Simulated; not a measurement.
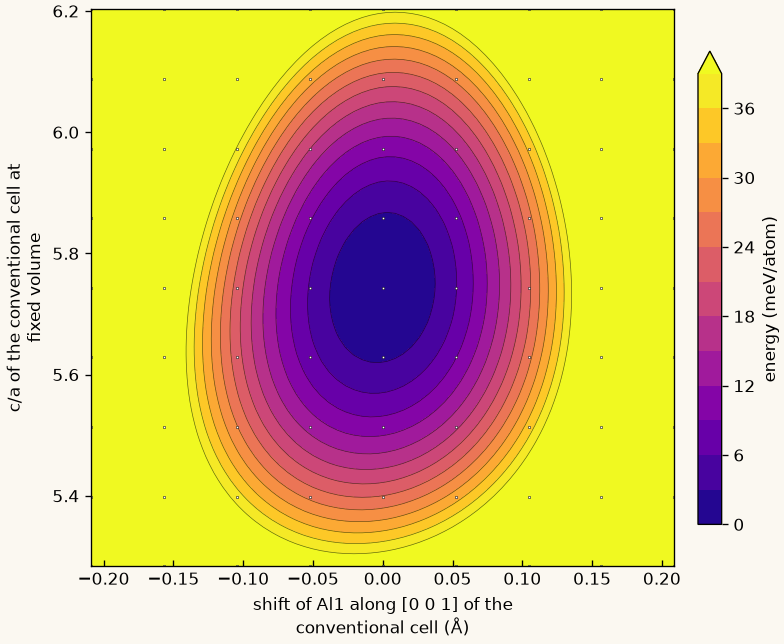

Al2O3 (R3m, No. 160; 5 atoms in the cell). 
- The energy is mapped over a free internal coordinate and the cell.
- Coordinates scanned: (1) shift of Al1 along [0 0 1] of the conventional cell, Cartesian (0 0 −1), its symmetry partners moved as symmetry demands (measured in the relaxed cell); (2) c/a of the conventional cell at fixed volume.
- Nothing is relaxed (all other coordinates fixed).
- Grid: 9 × 9 points.
- Points are written as (first, second).
- Energies: meV/atom, counted from the lowest grid point.
- Method: DFT PBEsol, scalar-relativistic, plane waves, PAW. Settings: cutoff 520 eV, k-mesh 9×9×9, gaussian smearing 0.05 eV, no spin polarisation.

In the figure: filled contours, dots at the grid points, one colour for all values above the top of the scale. Between grid points the surface is interpolated.

Estimate the position of the minimum and the force constants in these coordinates.

Answer. The interpolated minimum is at the first coordinate ≈ 0.000 Å, the second coordinate ≈ 5.743. The curvatures there are about 21 eV/Å² and 2 eV, with a cross term of about −0.6 eV/Å (per cell of 5 atoms). Round the minimum the two coordinates are weakly coupled (coupling −0.10 in units of the two stiffnesses).

PAW datasets: the set soft_1.

The run behind this (5 atoms in its input) took 5.4 min of wall time on one thread of Intel Xeon 6975P-C (Granite Rapids). The command was `dft run input.yaml --threads 1 --pin off --max-ram 2048MiB --backend cpu --events-out ev --progress --plain --runs-dir out`. The host was shared, and the program was a development build.
